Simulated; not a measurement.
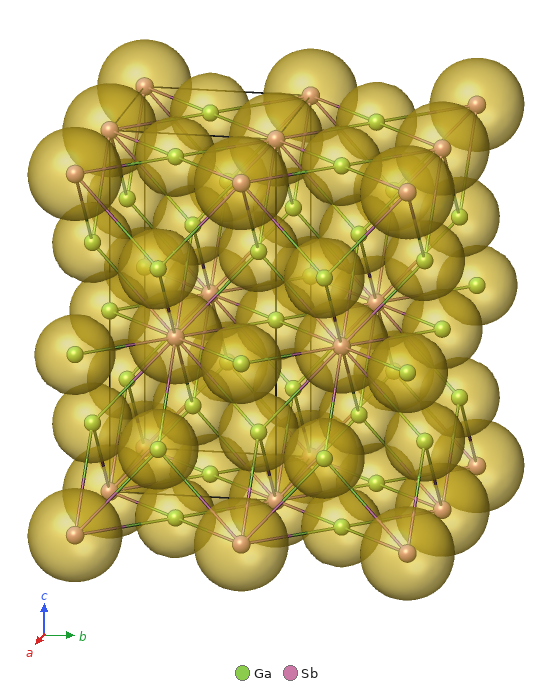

The picture shows: Ga₃Sb. Isosurface of the valence charge density (pseudo) at 0.3 e/Å³ (yellow), seen slightly off an axis. Sticks mark near contacts.

Space group I4/mmm; a cell that goes back to a database of computed crystals (as listed there, or changed since), not necessarily the ambient phase; computed pressure about −6 GPa in this cell.

Theory: DFT PBEsol+D3(BJ), scalar-relativistic, plane waves, PAW.

The density is the valence pseudo-density of a PAW calculation; it isn't the true density close to the nuclei.

```
CELL_PARAMETERS angstrom
4.31760 0.00000 0.00000
0.00000 4.31760 0.00000
0.00000 0.00000 9.52097
ATOMIC_POSITIONS crystal
Ga 0.00000 0.50000 0.25000
Ga 0.50000 0.00000 0.75000
Ga 0.50000 0.00000 0.25000
Ga 0.00000 0.50000 0.75000
Ga 0.00000 0.00000 0.50000
Ga 0.50000 0.50000 0.00000
Sb 0.00000 0.00000 0.00000
Sb 0.50000 0.50000 0.50000
```

### What does this surface tell about the bonding?

At this value the density breaks into separate islands; it holds about 80 % of the electrons treated as valence (semicore included). It bridges none of the near contacts. It is pinched off along the sampled Ga–Sb (3.05 Å) and Ga–Sb (3.21 Å) contacts. On the grid the lowest density along these lines, outside the cores, is 0.2 e/Å³ (Ga–Sb, 3.05 Å) and 0.15 e/Å³ (Ga–Sb, 3.21 Å).

Run time: the PBEsol+D3(BJ) single point behind this (4 atoms in its input) needed 25 s of wall time on one thread of Intel Xeon 6975P-C (Granite Rapids), with a peak memory of 0.78 GiB. Launch command: `dft run input.yaml --threads 1 --pin off --max-ram 2560MiB --backend cpu --events-out ev --progress --plain --runs-dir out`. The host was shared with other jobs. The program was a development build.
